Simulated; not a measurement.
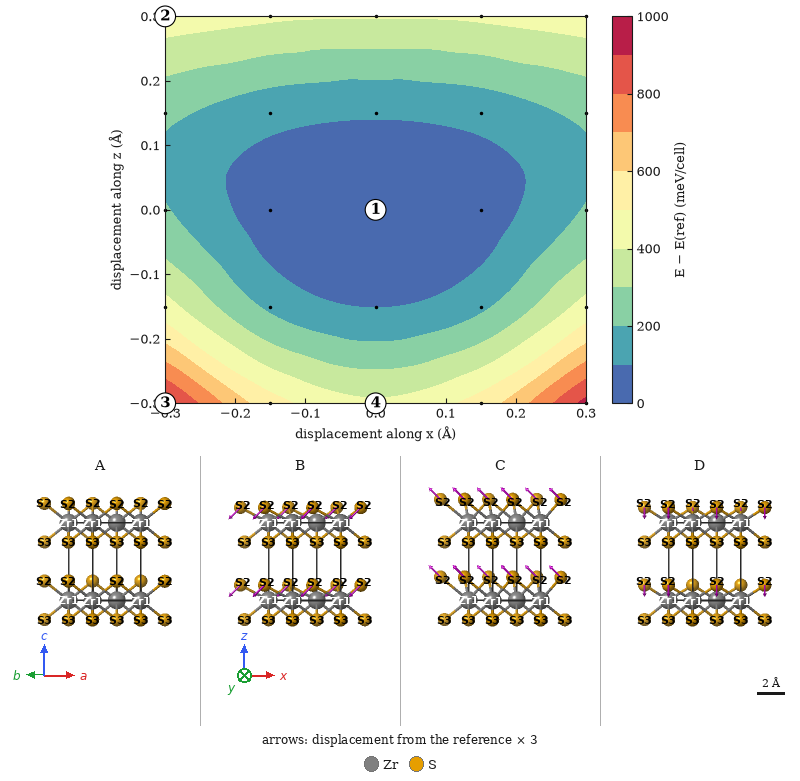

Energy scan for solid ZrS2 (P-3m1), in which S2 (one in each cell of 3 atoms) is moved over the plane of the Cartesian directions x and z, all else fixed. The map is interpolated between the computed points (dots). The frames are shuffled; each belongs to one numbered point. A ball-and-stick model of the cell of the calculation, seen nearly along the normal of the scanned plane. Purple arrows: displacements from the reference.

Theory: DFT PBEsol, scalar-relativistic, plane waves, PAW. (plane-wave cutoff 420 eV; k-point mesh 12 × 12 × 6; occupations gaussian; smearing width 0.05 eV; no spin polarisation). Energies (free energies at the smearing named) are counted from the cell as listed in its source, which wasn't relaxed.

Which frame belongs to which numbered point?

Answer. Point 1 is frame A, at (0.00, 0.00) and 0 meV/cell; 2 is frame C, at (−0.30, 0.30) and 453 meV/cell; 3 is frame B, at (−0.30, −0.30) and 932 meV/cell; 4 is frame D, at (0.00, −0.30) and 418 meV/cell. In pairs of (displacement along x (Å); displacement along z (Å)): the lowest computed point lies at (0.00, 0.00) (0 meV/cell), the highest at (−0.30, −0.30), (0.30, −0.30) (932 meV/cell).  Over the ranges scanned the energy rises more along the second axis, the displacement along z.

Limits of the set-up: without a dispersion correction the spacing of layers or molecules that only dispersion holds together is unreliable.

Run times: 15 of the runs behind this (PBEsol single point; inputs of 3 atoms) took 15 s to 1.8 min of wall time each (median 77 s), on one thread of Intel Xeon at 2.5 GHz (Skylake/Cascade Lake). Launch command: `dft run input.yaml --threads 1 --pin off --max-ram 2560MiB --backend cpu --events-out ev --progress --plain --runs-dir out`. The hosts were shared, and the program was a development build.
